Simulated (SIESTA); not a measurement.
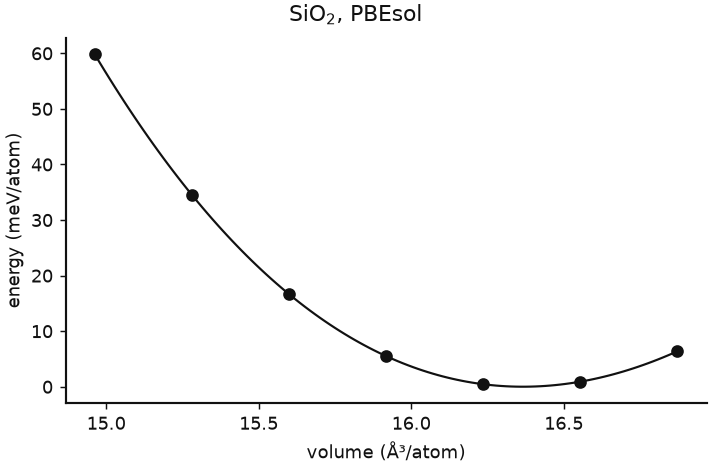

The plot gives the computed energy against volume for SiO₂, space group R32 (No. 155).

The given structure:
```yaml
crystal:
  lattice:
    - [3.97557, 2.29530, 2.61654]
    - [-3.97557, 2.29530, 2.61654]
    - [0.00000, -4.59060, 2.61654]
  atoms:
    - { symbol: Si, position: [0.28433, 0.50000, 0.71567] }
    - { symbol: Si, position: [0.50000, 0.71567, 0.28433] }
    - { symbol: Si, position: [0.71567, 0.28433, 0.50000] }
    - { symbol: O, position: [0.33352, 0.66648, 0.00000] }
    - { symbol: O, position: [0.66648, 0.00000, 0.33352] }
    - { symbol: O, position: [0.00000, 0.33352, 0.66648] }
    - { symbol: O, position: [0.69051, 0.50000, 0.30949] }
    - { symbol: O, position: [0.50000, 0.30949, 0.69051] }
    - { symbol: O, position: [0.30949, 0.69051, 0.50000] }
```

Computed with SIESTA 5.4.2: DFT in numerical atomic orbitals with pseudopotentials, no spin polarisation; energies at scaled volumes of the given cell, shape and fractions fixed, counted from the fit's minimum, third-order Birch-Murnaghan fit. Level: PBEsol.

- k mesh: 4×4×4
- occupations: Fermi–Dirac
- smearing width: 0.05 eV
- potentials: PseudoDojo 0.4 standard, converted to PSML, two zetas on semicore shells
- program settings: basis DZP, mesh cutoff 800 Ry

From this curve and the settings, what does the calculation give for the pressure at the same points?

The pressure falls from 14.74 GPa at volume 14.96 Å³/atom to −3.93 GPa at 16.87 Å³/atom, and changes sign near 16.37 Å³/atom.

```
volume (Å³/atom)  pressure (GPa)
           14.96           14.74
           15.28           10.80
           15.60            7.25
           15.92            4.04
           16.24            1.12
           16.55           -1.53
           16.87           -3.93
```

Caveats: mulliken charges of long orbitals; the atomic fractions, and in a volume scan the shape, are frozen while scaling, which makes layered, chain and framework solids too stiff.

Run time: the PBEsol equation of state behind this (9 atoms in its input) took 9.8 min (wall time) on one thread of Arm Neoverse V2. The host was shared with other jobs.
